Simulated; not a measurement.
A series of calculations on Na₁₇F₁₅ and related structures

Part 1: Relaxation

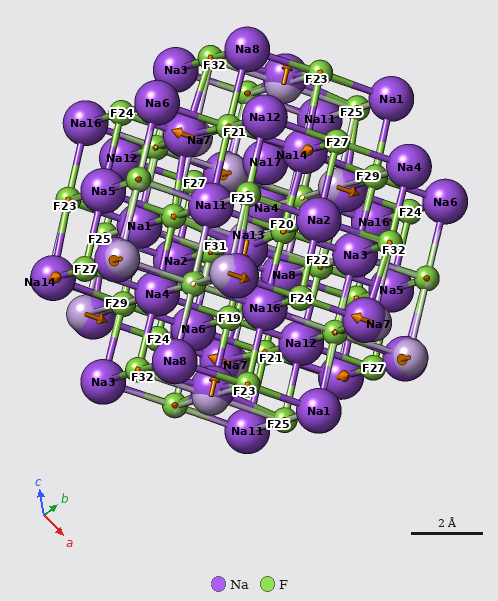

A relaxation of a defect cell of composition Na₁₇F₁₅. The starting structure is drawn faded, the final one solid; orange arrows show the displacements, magnified 3 times.

A ball-and-stick model of the atoms within 5.8 Å of the atom that moves most (axes of the cell of the calculation (origin shifted)), seen slightly off an axis.

Case: Na on a F site (b), charge +0, atoms relaxed at the host's cell.

Level of theory: DFT PBE, scalar-relativistic, plane waves, PAW. Set-up: plane-wave cutoff 420 eV; k-point mesh 2 × 2 × 2; occupations gaussian; smearing width 0.01 eV; mesh shifted by (0.5, 0.5, 0.5); no spin polarisation; atoms relaxed in a fixed cell; force threshold 0.025 eV/Å; at most 45 steps.

Atoms of which element are displaced furthest, and by how much?

Answer. Sodium: up to 0.25 Å, against 0.06 Å for fluorine.

Describe the change and its energy.

Answer. After 3 geometry steps the energy has fallen by 1.415 eV per cell of the calculation. The largest force component goes from 1.8 to 0.0088 eV/Å. The largest moves, 0.25 Å, are those of Na atoms. By element the largest moves are Na 0.25 Å, F 0.06 Å. The lattice vectors keep their values. Some distances before and after: Na–Na 2.350 → 2.597 Å, F–Na 2.350 → 2.103 Å, Na–Na 3.323 → 3.154 Å, F–Na 2.350 → 2.400 Å. Among the angles between lasting bonds that change: Na–F–Na 90.0° → 99.8°, F–Na–F 180.0° → 170.2°, Na–F–Na 90.0° → 84.1°. Cost: 18 s on 4 threads of Arm Neoverse V1, with other jobs on the host, peak memory 0.91 GiB.

Limits of the set-up: the periodic images lie only 8.1 Å apart, so the values are limited by the cell's size.

Part 2: Relaxation

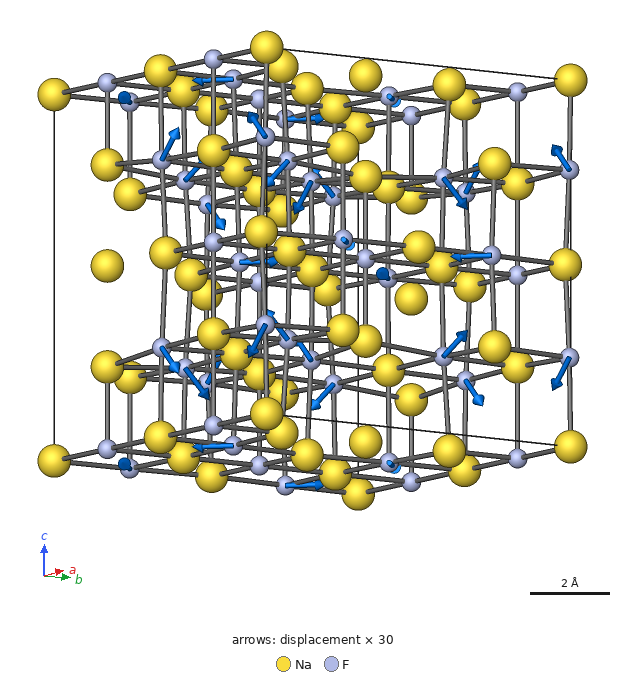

A relaxation of a defect cell of composition Na17F15 (cell charge −2). The starting structure is drawn; blue arrows show the displacements, 30 times their true length.

Style: ball-and-stick. Shown: the conventional cell (2 times the calculation's cell), from a free direction. Lengths and directions refer to the drawn axes.

Case: Na on a F site (b), charge -2, atoms relaxed at the host's cell.

These are results of an electronic-structure code, DFT PBE, scalar-relativistic, plane waves, PAW, not measurements. Settings: plane-wave cutoff 420 eV; k-point mesh 2 × 2 × 2; occupations gaussian; smearing width 0.01 eV; mesh shifted by (0.5, 0.5, 0.5); no spin polarisation; atoms relaxed in a fixed cell; force threshold 0.025 eV/Å; at most 45 steps.

Describe the change and its energy.

After 2 geometry steps the energy has fallen by 21.3 meV per cell of the calculation. Largest force component: 0.07 eV/Å at the start, 0.0049 eV/Å at the end. The largest moves, 0.036 Å, are those of F atoms. Largest moves by element: F 0.036 Å, Na 0.004 Å. The cell doesn't change. Near-neighbour distances that change, for instance: F–Na 2.293 → 2.268 Å, F–Na 2.415 → 2.438 Å.

Limits of the set-up: the k-point mesh may be coarse for a cell with partly filled bands; the periodic images lie only 8.1 Å apart, so the values are limited by the cell's size; the cell is charged, on a uniform background, and energies carry no finite-size correction.

Part 3: Defect

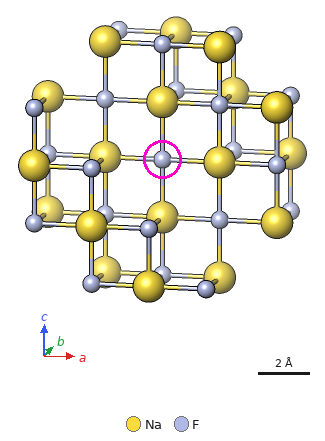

Perfect NaF. Style: ball-and-stick. Shown: the atoms within 6.0 Å of one point, in a slice 4.2 Å thick across the line of sight, slightly off an axis.

Method: DFT PBE, scalar-relativistic, plane waves, PAW. Set-up: plane-wave cutoff 420 eV; k-point mesh 2 × 2 × 2; occupations gaussian; smearing width 0.01 eV; mesh shifted by (0.5, 0.5, 0.5); collinear spin. The cell is small and the k-mesh coarse, so the numbers are rough. The axes drawn are those of the host's conventional cell.

A fluorine atom is taken out (a vacancy) at the ringed place, in charge state 0. The supercell has 32 sites, and the atoms are relaxed at the host's cell.

Question: How do the neighbours respond?

Answer: Around the empty F site the host had 6 Na at 2.35 Å; after relaxation the nearest atoms are 6 Na at 2.41 Å. Of the host's atoms, a sodium atom moves furthest from its site, by 0.06 Å. The cell's net moment is 1.00 μB. Relaxing the atoms from the host's sites lowers the energy by 0.05 eV. At a tolerance of 0.02 Å the relaxed supercell has space group Im-3m.

The relaxed defect, seen from the same direction:

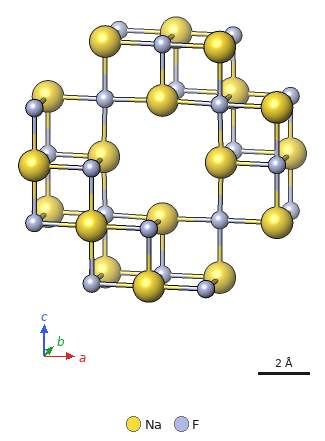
